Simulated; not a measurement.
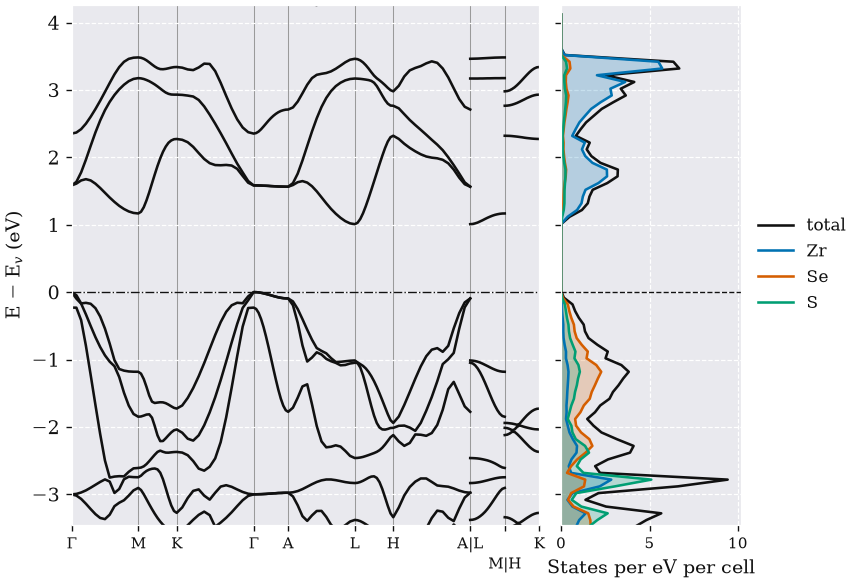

Source: calculation with the program.

Band structure and density of states. Energies are counted from the top of the valence band. The partial curves are projected on Löwdin-orthogonalised atomic shells.

Input of the run:

```
crystal:
  lattice:
    - [3.749968858, 0.0, 0.0]
    - [-1.874984429, 3.2475682945, 0.0]
    - [0.0, 0.0, 6.2664524612]
  atoms:
    - { symbol: Zr, position: [0.6666666667, 0.3333333333, 0.0124841788] }
    - { symbol: Se, position: [0.3333333333, 0.6666666667, 0.7548555938] }
    - { symbol: S, position: [0.0, 0.0, 0.2326602374] }
basis:
  ecutwfc: 500
kpoints:
  mp_grid: { grid: [9, 9, 6] }
  band_path:
    path:
      - [[0.0, 0.0, 0.0], [0.5, 0.0, 0.0], [0.33333333, 0.33333333, 0.0], [0.0, 0.0, 0.0], [0.0, 0.0, 0.5], [0.5, 0.0, 0.5], [0.33333333, 0.33333333, 0.5], [0.0, 0.0, 0.5]]
      - [[0.5, 0.0, 0.5], [0.5, 0.0, 0.0]]
      - [[0.33333333, 0.33333333, 0.5], [0.33333333, 0.33333333, 0.0]]
    npoints: 14
hamiltonian:
  xc: r2scan
scf:
  occupations: { method: gaussian, width: 0.02 }
output:
  forces: true
  stress: true
  eigenvalues: true
  populations: true
  dos: { projected: true, de: 0.02, nscf_kmesh: { grid: [14, 14, 9] } }
  bader: true
```

Question: Is there a gap? Give its size, its kind and where the band edges lie.

Answer: The material is gapped. The gap along this path is 1.01 eV and indirect, from the valence-band top at Γ to the conduction-band bottom at L; the smallest direct gap is 1.58 eV, at Γ.

Question: Where is the tallest peak in the window, and which states make it?

Answer: The tallest peak in the window is at −2.8 eV; by projected weight it is S (50 %), Zr (30 %) and Se (20 %).

Question: How much do the top valence band and the lowest conduction band disperse along the path?

Answer: The top valence band spans 2.0 eV and the lowest conduction band 1.3 eV.

The r2SCAN single point behind this (3 atoms in its input) took 1.8 min on one thread (processor not recorded). The program was a development build.
